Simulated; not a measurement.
# FeO (Wuestite) (R-3m) in the unnamed code: convergence with scf convergence dr2 threshold

Aim: find how far scf convergence dr2 threshold must go before the results for FeO (Wuestite) settle, at PBE. This setting moves, with any that are tied to it; all else stays.

All numbers are computed with the unnamed code; they aren't measurements. Logs are shortened: lines on timing, memory, paths and dates and some standing lists are left out, and cuts for length are marked.

## 1. Starting point

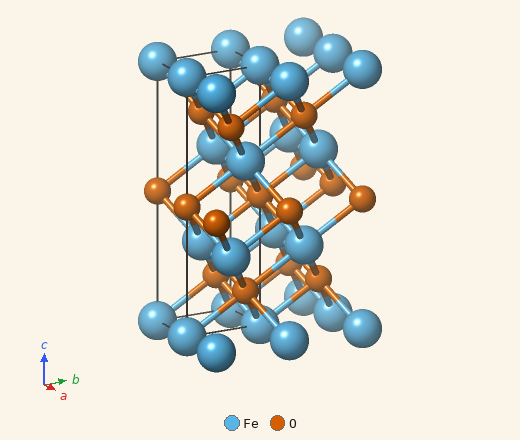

The structure, seen slightly off an axis (iron blue, oxygen orange).

## 2. With scf convergence dr2 threshold 0.01

Input file input.yaml:

```yaml
crystal:
  lattice:
    - [1.5188209023, 0.8768916568, 2.5195772846]
    - [-1.5188209023, 0.8768916568, 2.5195772846]
    - [0.0, -1.7537833136, 2.5195772846]
  atoms:
    - { symbol: Fe, position: [0.0, 0.0, 0.0], spin: 3.0 }
    - { symbol: O, position: [0.5, 0.5, 0.5] }
hamiltonian:
  xc: pbe
  pseudopotentials: { kind: paw, source: jth }
magnetization:
  spin_polarized: true
kpoints:
  mp_grid: { grid: [9, 9, 9] }
scf:
  occupations: { method: cold, width: 0.1 }
  convergence: { dr2_threshold: 0.01 }
output:
  forces: true
  stress: true
  eigenvalues: true
```

Potentials or basis: JTH PAW.

Launch:

```console
$ dft run input.yaml --threads 2 --pin off --max-ram 5632MiB --backend cpu --events-out ev --progress --plain --runs-dir out
```

Run time: 46 s. Hardware: 2 threads of Intel Xeon at 2.50GHz (Skylake/Cascade Lake), shared host; peak memory 0.57 GiB.

Results:

```
Free energy            : -5046.6629 eV
Pressure               : -1.4 GPa
Band gap on the k mesh : none (metal or under the smearing width)
Net moment             : 4.00 μB per cell
Absolute moment        : 4.01 μB per cell
Site moments           : Fe +3.46; O +0.32 μB
```

## 3. With scf convergence dr2 threshold 0.001

Changes to input.yaml since step 2:

```diff
@@ -17,3 +17,3 @@
   occupations: { method: cold, width: 0.1 }
-  convergence: { dr2_threshold: 0.01 }
+  convergence: { dr2_threshold: 0.001 }
 output:
```

Potentials or basis: JTH PAW.

Launch:

```console
$ dft run input.yaml --threads 2 --pin off --max-ram 5632MiB --backend cpu --events-out ev --progress --plain --runs-dir out
```

Run time: 43 s. Hardware: 2 threads of Intel Xeon at 2.50GHz (Skylake/Cascade Lake), shared host; peak memory 0.57 GiB.

What came out:

| Property | Result |
| --- | --- |
| Free energy | -5046.6629 eV |
| Pressure | -1.4 GPa |
| Band gap on the k mesh | none (metal or under the smearing width) |
| Net moment | 4.00 μB per cell |
| Absolute moment | 4.01 μB per cell |
| Site moments | Fe +3.46; O +0.32 μB |

## 4. With scf convergence dr2 threshold 0.0001

Changes to input.yaml since step 3:

```diff
@@ -17,3 +17,3 @@
   occupations: { method: cold, width: 0.1 }
-  convergence: { dr2_threshold: 0.001 }
+  convergence: { dr2_threshold: 0.0001 }
 output:
```

Launch:

```console
$ dft run input.yaml --threads 2 --pin off --max-ram 5632MiB --backend cpu --events-out ev --progress --plain --runs-dir out
```

Wall time 46 s (2 threads of Intel Xeon at 2.50GHz (Skylake/Cascade Lake), shared host); peak memory 0.58 GiB.

Results:

```yaml
Free_energy: -5046.6629 eV
Pressure: -1.4 GPa
Band_gap_on_the_k_mesh: none (metal or under the smearing width)
Net_moment: 4.00 μB per cell
Absolute_moment: 4.01 μB per cell
Site_moments: Fe +3.46; O +0.32 μB
```

## 5. With scf convergence dr2 threshold 1e-05

Changes to input.yaml since step 4:

```diff
@@ -17,3 +17,3 @@
   occupations: { method: cold, width: 0.1 }
-  convergence: { dr2_threshold: 0.0001 }
+  convergence: { dr2_threshold: 1.0e-05 }
 output:
```

Launch:

```console
$ dft run input.yaml --threads 2 --pin off --max-ram 5632MiB --backend cpu --events-out ev --progress --plain --runs-dir out
```

Run time: 50 s. Hardware: 2 threads of Intel Xeon at 2.50GHz (Skylake/Cascade Lake), shared host; peak memory 0.57 GiB.

What came out:

* Free energy: -5046.6629 eV
* Pressure: -1.4 GPa
* Band gap on the k mesh: none (metal or under the smearing width)
* Net moment: 4.00 μB per cell
* Absolute moment: 4.01 μB per cell
* Site moments: Fe +3.46; O +0.32 μB

## 6. With scf convergence dr2 threshold 1e-06

Changes to input.yaml since step 5:

```diff
@@ -17,3 +17,3 @@
   occupations: { method: cold, width: 0.1 }
-  convergence: { dr2_threshold: 1.0e-05 }
+  convergence: { dr2_threshold: 1.0e-06 }
 output:
```

Potentials or basis: JTH PAW.

Launch:

```console
$ dft run input.yaml --threads 2 --pin off --max-ram 5632MiB --backend cpu --events-out ev --progress --plain --runs-dir out
```

Wall time 42 s (2 threads of Intel Xeon at 2.50GHz (Skylake/Cascade Lake), shared host); peak memory 0.58 GiB.

The run converged. Its results:

```yaml
Free_energy: -5046.6629 eV
Pressure: -1.4 GPa
Band_gap_on_the_k_mesh: none (metal or under the smearing width)
Net_moment: 4.00 μB per cell
Absolute_moment: 4.01 μB per cell
Site_moments: Fe +3.46; O +0.32 μB
```

## 7. With scf convergence dr2 threshold 1e-07

Changes to input.yaml since step 6:

```diff
@@ -17,3 +17,3 @@
   occupations: { method: cold, width: 0.1 }
-  convergence: { dr2_threshold: 1.0e-06 }
+  convergence: { dr2_threshold: 1.0e-07 }
 output:
```

Launch:

```console
$ dft run input.yaml --threads 2 --pin off --max-ram 5632MiB --backend cpu --events-out ev --progress --plain --runs-dir out
```

Run time: 42 s. Hardware: 2 threads of Intel Xeon at 2.50GHz (Skylake/Cascade Lake), shared host; peak memory 0.58 GiB.

The run converged. Its results:

| Property | Result |
| --- | --- |
| Free energy | -5046.6629 eV |
| Pressure | -1.4 GPa |
| Band gap on the k mesh | none (metal or under the smearing width) |
| Net moment | 4.00 μB per cell |
| Absolute moment | 4.01 μB per cell |
| Site moments | Fe +3.46; O +0.32 μB |

## 8. With scf convergence dr2 threshold 1e-09

Changes to input.yaml since step 7:

```diff
@@ -17,3 +17,3 @@
   occupations: { method: cold, width: 0.1 }
-  convergence: { dr2_threshold: 1.0e-07 }
+  convergence: { dr2_threshold: 1.0e-09 }
 output:
```

Launch:

```console
$ dft run input.yaml --threads 2 --pin off --max-ram 5632MiB --backend cpu --events-out ev --progress --plain --runs-dir out
```

Run time: 48 s. Hardware: 2 threads of Intel Xeon at 2.50GHz (Skylake/Cascade Lake), shared host; peak memory 0.57 GiB.

It converged, with:

```
Free energy            : -5046.6629 eV
Pressure               : -1.4 GPa
Band gap on the k mesh : none (metal or under the smearing width)
Net moment             : 4.00 μB per cell
Absolute moment        : 4.01 μB per cell
Site moments           : Fe +3.46; O +0.32 μB
```

## 9. With scf convergence dr2 threshold 1e-11

Changes to input.yaml since step 8:

```diff
@@ -17,3 +17,3 @@
   occupations: { method: cold, width: 0.1 }
-  convergence: { dr2_threshold: 1.0e-09 }
+  convergence: { dr2_threshold: 1.0e-11 }
 output:
```

Potentials or basis: JTH PAW.

Launch:

```console
$ dft run input.yaml --threads 2 --pin off --max-ram 5632MiB --backend cpu --events-out ev --progress --plain --runs-dir out
```

Standard output:

```text
Warning: the checks of this Fe dataset prove no rule for summing its radial tables, as where they were carried onto another mesh than they were made on, and Gregory's rule is taken, under which a leading mesh point left out moves its sums only by what lay on the interval it spanned. That does not make them correct, and they differ from Quantum ESPRESSO's on this file; a re-export a fraction of a mesh step off can move them. hamiltonian.pseudopotentials.radial_quadrature: simpson_from_first_knot sums it by `pw.x`'s rule; on a PAW file no value gives `pw.x`'s numbers. What more to know: hamiltonian.pseudopotentials.radial_quadrature, in the input reference
Warning: the checks of this O dataset prove no rule for summing its radial tables, as where they were carried onto another mesh than they were made on, and Gregory's rule is taken, under which a leading mesh point left out moves its sums only by what lay on the interval it spanned. That does not make them correct, and they differ from Quantum ESPRESSO's on this file; a re-export a fraction of a mesh step off can move them. hamiltonian.pseudopotentials.radial_quadrature: simpson_from_first_knot sums it by `pw.x`'s rule; on a PAW file no value gives `pw.x`'s numbers. What more to know: hamiltonian.pseudopotentials.radial_quadrature, in the input reference
Warning: RAYON_NUM_THREADS=2 ignored (pool sized by the plan → 2); use --threads N
Engine: dft, x86_64-unknown-linux-gnu
Pseudopotentials: kind: paw
Pseudopotential: Fe, paw, valence charge 16, recommended cutoff 1320 eV (normal), Fe.paw
Pseudopotential: O, paw, valence charge 6, recommended cutoff 1380 eV (normal), O.paw
Functional definition: PBE
  parameter kappa = 0.804
  parameter beta = 0.06672455060314922
  exchange = pbe_x(kappa = kappa, mu = beta*pi^2/3)
  correlation = pbe_c(beta = beta)
Crystal: 2 atoms, lattice volume = 20.134 Å³
Basis set: ecut = 1380 eV, 2343 PW (Γ), exchange–correlation on 80×80×80 points (8 copies of the dense FFT grid, shifted against one another)
Bands: 17, of which v1, the nominal top of the filled ones, is band 11 counted from 1 (10 counted from 0)
Symmetry: 12 space group operations
Space group: R-3m (ITA 166), of the structure as read, at distance tolerance 2.7e-5 Å
Magnetic group: BNS 166.97 (UNI 1327), of the structure as read, at distance tolerance 2.7e-5 Å
k-points: 85 of 729
Non-local potential: Fe, projectors of the file, l = 0: 2, l = 1: 2, l = 2: 2
Non-local potential: O, projectors of the file, l = 0: 2, l = 1: 2
PAW form: soft (Blöchl's): semilocal exchange-correlation on the pseudo side does not see the compensation charge
[... 35 lines left out ...]
Per-site moments (μB) at R_I (Å): [(3.4564351033894822, 0.8907348275319251), (0.31914034865225954, 0.8907348275319251)]
Free energy (F): -5046.662931 eV
Harris-Foulkes:  -5046.662931 eV  (|F-HF|=0.00e0)
Internal energy: -5046.663063 eV  (E = F + TS)
E sigma→0 (E₀):  -5046.662975 eV
Entropy (-TS):   0.000132 eV (0.066 meV/atom)
Fermi energy:    15.435235 eV
Step filling:    the computed levels leave a gap of 0.0033 eV = 0.0 smearing widths at the electron count; against every level under it full and every level over it empty, smearing changes F+E_penalty+E_count by -0.256 meV and its σ→0 estimate by -0.300 meV
--- Per-component energies (eV) ---
  E_band       = -248.237929
  E_kinetic    = 534.270781
  E_local      = -2160.441130  (includes V_loc(G=0)·N_el)
  E_nonlocal   = -206.498070
  E_hartree    = 826.618899
  E_xc         = -171.009929
  E_vxc        = -222.387914  (∫ρ·V_xc dr)
  E_paw        = -1288.734139  (= ΣΔE_a)
  E_vpaw       = 153.580639  (= ΣTr[D̂ρ^β])
  E_aug_tail   = -0.000044  (compensation charges beyond the density's cutoff)
  E_ewald      = -2580.869431
  E_smearing   = 0.000132  (= −TS)
  E_closure    = 0.000000  (closes the sum)
  Σ components = -5046.662931   (vs F -5046.662931, Δ=0.00e0)
--- Forces (eV/Å), atoms counted from 1 ---
  atom   1  Fe     0.00000000     0.00000000     0.00000000
  atom   2  O     -0.00000000     0.00000000     0.00000000
  max |Σ_I F_I| component: 6.57e-31 eV/Å
--- Stress (GPa, compression-positive) ---
       -1.118572       0.000000      -0.000000
        0.000000      -1.118572       0.000000
        0.000000       0.000000      -2.094667
  P = ⅓ Tr σ = -1.4439 GPa (-14.439 kbar)
--- Band table (eV; the first three rows and the last of 170) ---
  k-point 0 ↑: bands = ["-74.4627", "-40.4993", "-40.4849", "-40.4849", "-5.2811", "11.5407", "11.5499", "11.6120", "11.6120", "11.6404", "11.6404", "11.7869", "11.7869", "15.4385", "30.7326", "32.0852", "32.4910"]
  k-point 1 ↑: bands = ["-74.4621", "-40.5008", "-40.4904", "-40.4858", "-5.1604", "10.4734", "10.6153", "10.6872", "11.6716", "11.7124", "12.0163", "12.7540", "12.7819", "16.2651", "28.9532", "31.7145", "32.0323"]
  k-point 2 ↑: bands = ["-74.4605", "-40.5099", "-40.4989", "-40.4881", "-4.8383", "8.9349", "9.7490", "9.8313", "11.9000", "11.9438", "12.2861", "13.7733", "13.7804", "17.7550", "26.5078", "30.2526", "30.4947"]
  k-point 84 ↓: bands = ["-70.2863", "-36.4750", "-36.4300", "-36.4255", "-3.5971", "7.6059", "10.2006", "10.3849", "15.7395", "15.8303", "15.9817", "17.7198", "18.1587", "20.8476", "24.6222", "27.9368", "29.2163"]
```

Wall time 54 s (2 threads of Intel Xeon at 2.50GHz (Skylake/Cascade Lake), shared host); peak memory 0.58 GiB.

Results:

```
Free energy            : -5046.6629 eV
Pressure               : -1.4 GPa
Band gap on the k mesh : none (metal or under the smearing width)
Net moment             : 4.00 μB per cell
Absolute moment        : 4.01 μB per cell
Site moments           : Fe +3.46; O +0.32 μB
```

## 10. The series at a glance

```tsv
scf convergence dr2 threshold	energy less the tightest run, at zero smearing (meV/atom)	SCF cycles	CPU time (s)	peak memory (GiB)
0.01	0.02	9	42	0.57
0.001	0.02	9	40	0.57
0.0001	0.02	9	40	0.58
1e-05	0.00	11	47	0.57
1e-06	0.00	11	42	0.58
1e-07	0.00	12	42	0.58
1e-09	0.00	13	45	0.57
1e-11	0.00	16	50	0.58
```

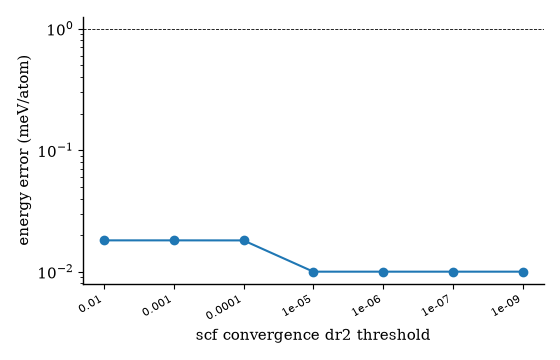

Size of the energy error against the tightest run, which is left out; errors under 0.01 meV/atom are drawn at 0.01, and the dashed line marks 1 meV/atom.

Against the tightest run, the energy stays within 1 meV/atom from 0.01 on. The tightest run that finished is the yardstick and may itself not be fully converged.

Caveats: a cell with one magnetic atom can't hold antiferromagnetic order, which such compounds often take; semilocal functionals often make such compounds metallic where correlation or magnetic order opens a gap, which also shifts bond lengths.
